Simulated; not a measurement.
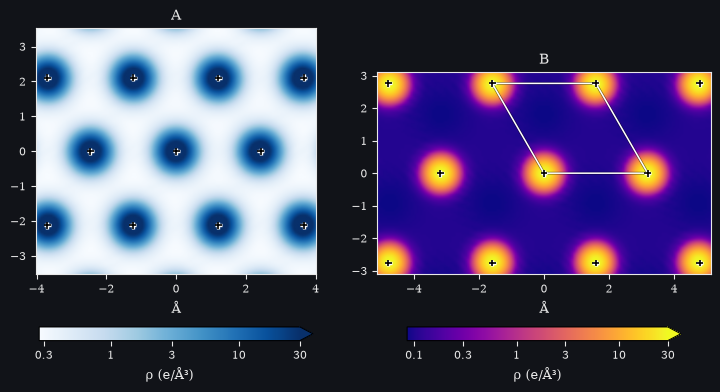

The valence electron density of 2 systems, each on a plane through atoms (crosses mark nuclei in the plane).

Level of theory: DFT PBEsol, scalar-relativistic, plane waves, PAW.

System 1: Ni (cell with a defect), the (010) plane of the calculation cell. Spin-polarised.

System 2: Mg, the (001) plane of the conventional cell. Space group P6₃/mmc; a cell that goes back to a database of computed crystals (as listed there, or changed since), not necessarily the ambient phase.

**Match each panel to its system.**

Panel A is system 1, Ni: the plane holds Ni. Ni–Ni (2.42 Å): ρ at the midpoint is about 0.37 e/Å³. Panel B is system 2, Mg: the plane holds Mg. Mg–Mg (3.19 Å): the density is about 0.1 e/Å³ at the midpoint.

Of two timed runs behind this (inputs of 2 to 26 atoms), the shorter needed 6.4 s of wall time and the longer 9.9 min, on 4 threads of AMD EPYC (Zen 3) or Intel Xeon at 2.7 GHz. The hosts were shared, and the program was a development build.
